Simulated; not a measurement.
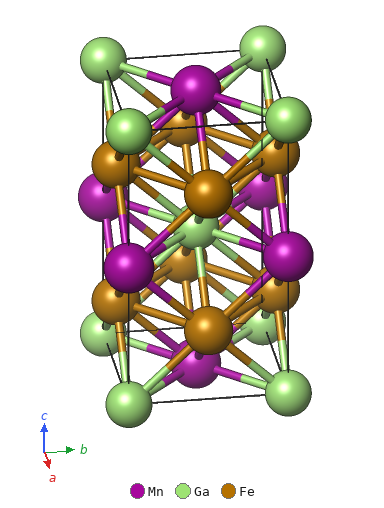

The image is a ball-and-stick drawing of a crystal, viewed from a general direction. Lines trace the edges of the conventional unit cell.

Size of the cell: a = 3.69 Å, b = 3.69 Å, c = 6.98 Å, α = 90.00°, β = 90.00°, γ = 90.00°.

Question: Which compound is drawn?

Answer: MnGaFe2. The cell holds 2 Mn, 2 Ga, 4 Fe, counting shared atoms by their share.

Question: Give the crystal system and centring.

Answer: Body-centred tetragonal.

Question: Space group?

Answer: I4/mmm (No. 139), with Mn on 2b, Ga on 2a and Fe on 4d.

Question: What is Ga bonded to?

Answer: Eight Fe and four Mn in a cuboctahedral arrangement (about 2.5 Å to Fe, 2.6 Å to Mn).

The model was built from a structure listed in the Materials Project. Earlier steps of the study may have refined or changed the cell and positions. It was set up as input for a calculation with the program.

The RPBE+rVV10 single point behind this (4 atoms in its input) lasted 0.03 s of wall time on one thread (processor not recorded). Command: `dft run input.yaml --threads 1 --pin off --max-ram 1331MiB --backend cpu --events-out ev --progress --plain --runs-dir out`. The program was a development build.
